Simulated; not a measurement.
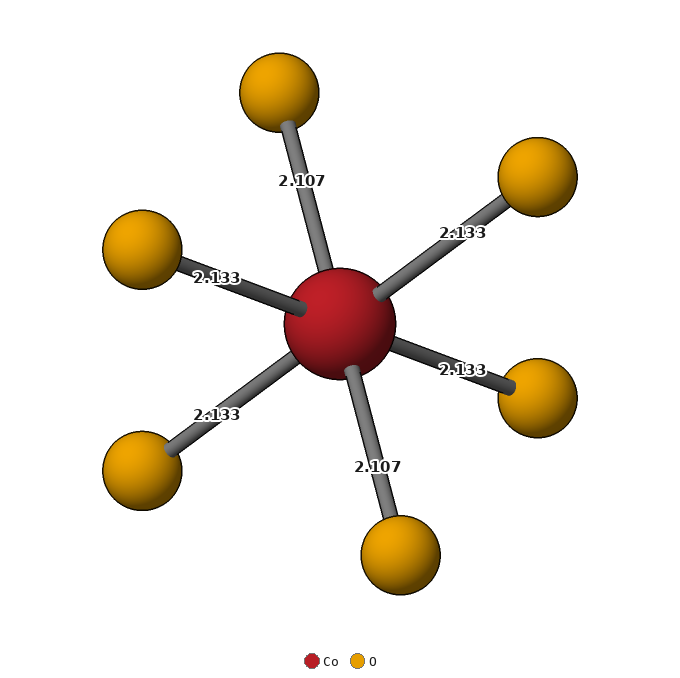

The surroundings of site Co1 (at 0.000, 0.000, 0.000) in CoO (I4/mmm), with bond lengths in Å.

Origin of the cell: the end point of a relaxation with DFT PBE, scalar-relativistic, plane waves, PAW.

```
CELL_PARAMETERS angstrom
3.01600 0.00000 0.00000
0.00000 3.01600 0.00000
0.00000 0.00000 4.21450
ATOMIC_POSITIONS crystal
Co 0.00000 0.00000 0.00000
O 0.00000 0.00000 0.50000
Co 0.50000 0.50000 0.50000
O 0.50000 0.50000 0.00000
```

Bond valence s = exp((R0 − d)/b), R0 fitted to published crystal structures with b = 0.37 Å; R0 in Å: Co2+–O 1.696; Co3+–O 1.685.

Q: Which oxidation state of Co do these bonds support?

A: With the Co2+ parameters the computed sum is 2 × 0.329 + 4 × 0.307 = 1.89. With the Co3+ parameters the computed sum is 2 × 0.320 + 4 × 0.298 = 1.83. The sum matches its own assumption best for Co2+, which also balances the formula's charge.

Q: And over the whole structure?

A:
| site | x, y, z | formal valence | bond-valence sum | difference |
| --- | --- | --- | --- | --- |
| Co1 | 0.000, 0.000, 0.000 | +2 | 1.93 | -0.07 |
| O1 | 0.000, 0.000, 0.500 | −2 | 1.93 | -0.07 |

These sums include all anions within 5 Å. The global instability index (root mean square of the differences over all atoms) is 0.07 v.u.: little strain. Cells relaxed with PBE tend to have slightly long bonds, which would lower such sums; a cell held at other lengths needn't follow.

A run of the PBE cell relaxation behind this (2 atoms in its input) took 87 s of wall time on one thread of Intel Xeon Platinum 8259CL (Skylake/Cascade Lake). Launch command: `dft run input.yaml --threads 1 --pin off --max-ram 2560MiB --backend cpu --events-out ev --progress --plain --runs-dir out`. The host was shared, so the time is rough. The program was a development build.
